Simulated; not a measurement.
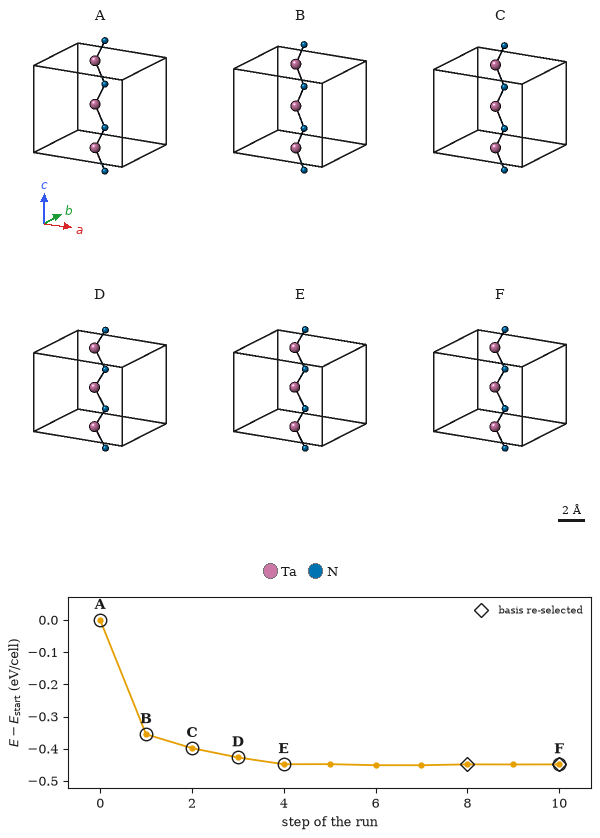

Frames of a relaxation of a wire of composition TaN, marked on the history of the run. The picture is a ball-and-stick view of the 2 repeat of the cell, with the vacuum cut short, seen from a free direction.

Case: zigzag chain of atoms.

All numbers below come from DFT PBE, scalar-relativistic, plane waves, PAW. Set-up: plane-wave cutoff 420 eV; k-point mesh 1 × 1 × 18; occupations gaussian; smearing width 0.05 eV; collinear spin; cell relaxed at fixed a, b, alpha, beta, gamma; force threshold 0.01 eV/Å; at most 45 steps.

**What happens along the run?**

The largest moves relative to the structure's centre, 0.017 Å, are those of Ta and N atoms. By element the largest moves are Ta 0.017 Å, N 0.017 Å. Along the periodic axis the drawn cell goes c 7.156 → 6.512 Å (−9.0 %). Among the contacts that change: Ta–Ta 3.578 → 3.256 Å, N–Ta 2.000 → 1.874 Å. Bond angles that change, for instance: N–Ta–N 126.9° → 120.6°, Ta–N–Ta 126.9° → 120.6°. Over 8 accepted moves (10 points after the start) the energy falls by 0.449 eV per cell of the calculation. The largest force component goes from 2.6 to under 0.0001 eV/Å. At 2 points the geometry stayed and the basis and grid were re-selected for the new cell (energy shift of 2.7 meV per cell of the calculation at most each time). The program noted that the starting moments weren't kept. Energy changes below include the shifts from bases selected anew. From step 0 to 1: Ta and N atoms move most (0.07 Å), energy −0.355 eV per cell of the calculation. From step 1 to 2: Ta and N atoms move most (0.03 Å), energy −43.1 meV per cell of the calculation. From step 2 to 3: Ta and N atoms move most (0.09 Å), energy −28.9 meV per cell of the calculation. From step 3 to 4: Ta and N atoms move most (0.02 Å), energy −21.1 meV per cell of the calculation. From step 4 to 10: energy −0.6 meV per cell of the calculation.

```json
{"step": "0", "E − E(0), meV/atom": "0.00", "largest force component, eV/Å": "2.6314", "note": ""}
{"step": "1", "E − E(0), meV/atom": "-177.53", "largest force component, eV/Å": "0.7775", "note": ""}
{"step": "2", "E − E(0), meV/atom": "-199.05", "largest force component, eV/Å": "0.1935", "note": ""}
{"step": "3", "E − E(0), meV/atom": "-213.49", "largest force component, eV/Å": "0.8648", "note": ""}
{"step": "4", "E − E(0), meV/atom": "-224.04", "largest force component, eV/Å": "0.3533", "note": ""}
{"step": "5", "E − E(0), meV/atom": "-223.90", "largest force component, eV/Å": "0.2185", "note": ""}
{"step": "6", "E − E(0), meV/atom": "-225.58", "largest force component, eV/Å": "0.0160", "note": ""}
{"step": "7", "E − E(0), meV/atom": "-225.60", "largest force component, eV/Å": "0.0083", "note": ""}
{"step": "8", "E − E(0), meV/atom": "-224.26", "largest force component, eV/Å": "0.0078", "note": "same geometry, new basis"}
{"step": "9", "E − E(0), meV/atom": "-224.38", "largest force component, eV/Å": "0.0001", "note": ""}
{"step": "10", "E − E(0), meV/atom": "-224.31", "largest force component, eV/Å": "0.0001", "note": "same geometry, new basis"}
```

Limits of the set-up: the k-point mesh may be coarse for a cell with partly filled bands.

Time and hardware: a run of the PBE cell relaxation behind this (2 atoms in its input) took 72 s on 2 threads of Arm Neoverse V2. Command: `dft run input.yaml --threads 2 --pin off --max-ram 5120MiB --backend cpu --events-out ev --progress --plain --runs-dir out`. The host was shared, so the time is rough. The program was a development build.
